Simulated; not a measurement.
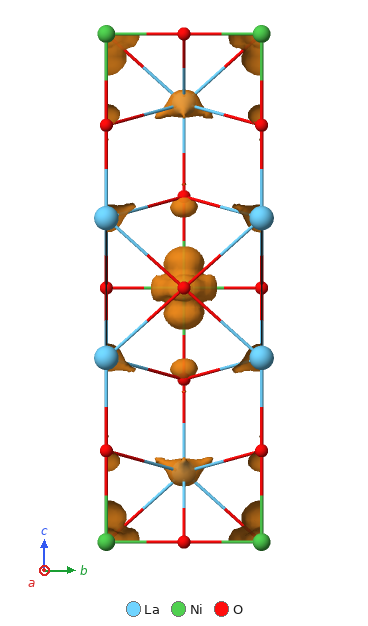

La2NiO4. Density of the Kohn–Sham states from 0.0 to +1.2 eV about the Fermi level (the empty states just over the Fermi level), scaled to one electron a cell: orange surface at 0.04 1/Å³, in the conventional cell seen along the a axis.

Space group I4/mmm; not relaxed (largest force 0.4 eV/Å); spin-polarised. It comes out metallic at this level (no Hubbard term), which in such compounds can be an artefact. Net moment 2.0 μB in the 7-atom cell of the calculation; not all magnetic orders were tried. r2SCAN tends to overestimate the moments of metals.

Method: DFT r2SCAN, scalar-relativistic, plane waves, PAW.

In a PAW calculation such maps are meaningful between the atoms, not at the nuclei.

Input

```
crystal:
  lattice:
    - [0.0, -3.876, 0.0]
    - [3.876, 0.0, 0.0]
    - [-1.938, 1.938, 6.3415]
  atoms:
    - { symbol: La, position: [0.3625, 0.3625, 0.725] }
    - { symbol: La, position: [0.6375, 0.6375, 0.275] }
    - { symbol: Ni, position: [0.0, 0.0, 0.0], spin: 1.6 }
    - { symbol: O, position: [0.5, 0.0, 0.0], spin: 0.09 }
    - { symbol: O, position: [0.0, 0.5, 0.0], spin: 0.09 }
    - { symbol: O, position: [0.1797, 0.1797, 0.3594], spin: 0.07 }
    - { symbol: O, position: [0.8203, 0.8203, 0.6406], spin: 0.07 }
magnetization:
  spin_polarized: true
basis:
  ecutwfc: 500
  fft_grid_basis: typed
kpoints:
  mp_grid: { grid: [8, 8, 8] }
hamiltonian:
  xc: r2scan
  pseudopotentials: { kind: paw }
scf:
  occupations: { method: gaussian, width: 0.05 }
  n_extra_bands: 9
output:
  forces: true
  stress: false
  eigenvalues: true
  bader: false
  write_density: false
  volumetric_format: npy
  populations: true
  band_densities:
    - { e_range: [-0.25, 0.25] }
    - { e_range: [-1.2, 0.0] }
    - { e_range: [0.0, 1.2] }
    - { e_range: [-9.0, -5.99] }
    - { e_range: [-5.99, -2.99] }
    - { e_range: [-18.08, -16.13] }
    - { e_range: [-21.99, -19.82] }
  dos:
    e_range: [-30, 8]
    de: 0.02
    method: { smearing: { sigma: 0.03, scheme: gaussian } }
    projected: { site_lists: { La: [La], Ni: [Ni], O: [O] } }
checkpoint:
  read: start.run
  write: ck
  compress: false
  write_wavefunctions: false
  write_every: 100000
```

Run with:

```sh
dft run input.yaml --threads 2 --pin off --max-ram 4096MiB --backend cpu --events-out ev --progress --plain --runs-dir out
```

The picture shows the conventional cell (a = 3.88 Å, b = 3.88 Å, c = 12.68 Å, α = 90.00°, β = 90.00°, γ = 90.00°).

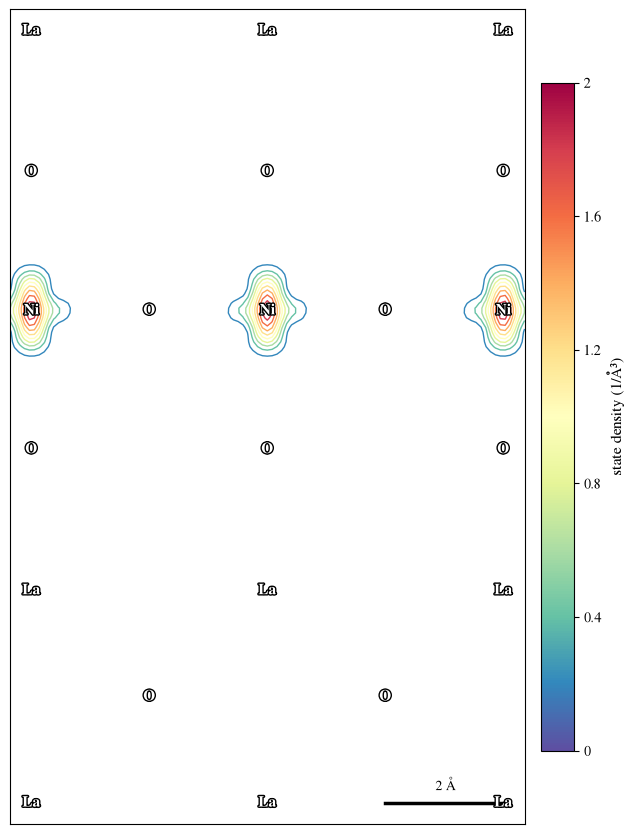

Second picture: a map on the (100) plane of the conventional cell.

What is the character of these states?

Löwdin projections on the PAW files' atomic orbitals give Ni 3d (55 %), La 5d (20 %) and La 4f (15 %) (semilocal functionals place f levels too near the Fermi level).
- In space (atomic cells sized by Bader volumes) the density divides as Ni about 50 %, La about 30 % and O about 20 %.
- Its net spin polarisation is −64 % (up less down).
- Little of the density lies between the atoms' surroundings.

Of two timed runs behind this (inputs of 7 atoms), the shorter took 57 s of wall time and the longer 2.7 min, on 2 threads of Arm Neoverse N1. The hosts were shared, and the program was a development build.
